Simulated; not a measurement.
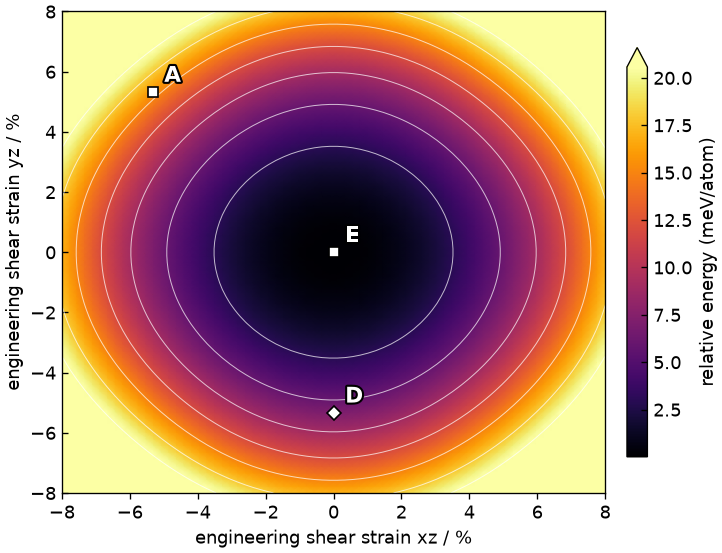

HgPt (P4/mmm, No. 123; 2 atoms in the cell). The energy is mapped over two homogeneous strains (x along [1 0 0], y along [0 1 0], z along [0 0 1] of the conventional cell). Coordinates scanned: (1) engineering shear strain xz; (2) engineering shear strain yz. Nothing is relaxed (symmetry fixes all fractional coordinates). The grid has 7 × 7 points; 10 points were computed and 39 follow by symmetry. Points are written as (first, second). Energies are in meV/atom, from the lowest grid point. Computed with DFT LDA, scalar-relativistic, plane waves, PAW. Settings: cutoff 420 eV, k-mesh 16×16×12 in the order of the run's cell vectors, gaussian smearing 0.15 eV, no spin polarisation.

In the figure: a smooth colour map with a few white contour lines, one colour for all values above the top of the scale, lettered points. Between grid points the surface is interpolated.

### Is E the lowest point of the computed grid?

Yes. E, at (0.0 %, 0.0 %), has the lowest energy of the grid.

### What kind of point is each of A, D, E: minimum, saddle, maximum or slope?

A: on a slope; D: on a slope; E: minimum. (In these two coordinates alone; a stationary point may lie a little off the grid point.)

### Which space group has the cell at each letter?

A: C2/m; D: P2/m; E: P4/mmm.

Run time: the run behind this (2 atoms in its input) took 4.7 min of wall time on one thread of Arm Neoverse V2. Launch command: `dft run input.yaml --threads 1 --pin off --max-ram 2048MiB --backend cpu --events-out ev --progress --plain --runs-dir out`. The host was shared, so the time is rough. The program was a development build.
